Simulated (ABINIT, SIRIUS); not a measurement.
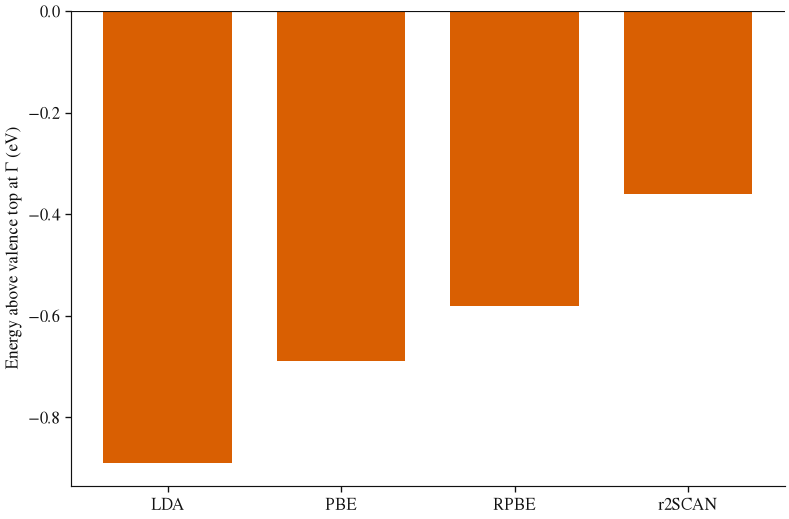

Lowest conduction level at Γ, counted from the valence-band top at Γ, by several methods on one cell of zincblende HgTe, space group F-43m (No. 216), 2 atoms in the primitive cell; cubic a = 6.429 Å. All runs are without spin-orbit coupling and carry no moments. The cell is at 5 GPa in PBE. A negative value at Γ means that the s-like level, then filled, lies under the p-like triplet: the bands are inverted and there is no gap.

How do the methods rank at Γ?

From low to high: LDA −0.89, PBE −0.69, RPBE −0.58, r2SCAN −0.36 eV.

```csv
method,program,Γ (eV)
LDA,SIRIUS,−0.89
PBE,SIRIUS,−0.69
RPBE,SIRIUS,−0.58
r2SCAN,ABINIT,−0.36
```

Settings. LDA: PseudoDojo 0.4.1 PBE standard (scalar relativistic), 6×6×6 k mesh, 1102 eV cutoff, Fermi-Dirac smearing of 0.05 eV (SIRIUS 7.12.0). PBE: PseudoDojo 0.4.1 PBE standard (scalar relativistic), 7×7×7 k mesh, 1102 eV cutoff, Fermi-Dirac smearing of 0.05 eV (SIRIUS). RPBE: PseudoDojo 0.4.1 PBE standard (scalar relativistic), 6×6×6 k mesh, 1102 eV cutoff, Fermi-Dirac smearing of 0.05 eV (SIRIUS). r2SCAN: JTH PAW PBE v2.0, 7×7×7 k mesh, 626 eV cutoff, Fermi-Dirac smearing of 0.05 eV (ABINIT 10.8.3 (patched build)).

These are four of the 25 methods that were run on this cell. Runs that lie over 0.07 eV from the median of the programs for their method weren't drawn. The runs come from different programs and meshes, which adds differences of its own. Spin-orbit coupling is left out, which matters for Hg and Te. LDA and RPBE: the potentials were made for another functional. r2SCAN: the PAW data sets were made with another functional.

Wall times with 2 atoms in the input: r2SCAN single point in ABINIT, 38 s on 4 MPI ranks. The hosts were shared, so the times are rough.
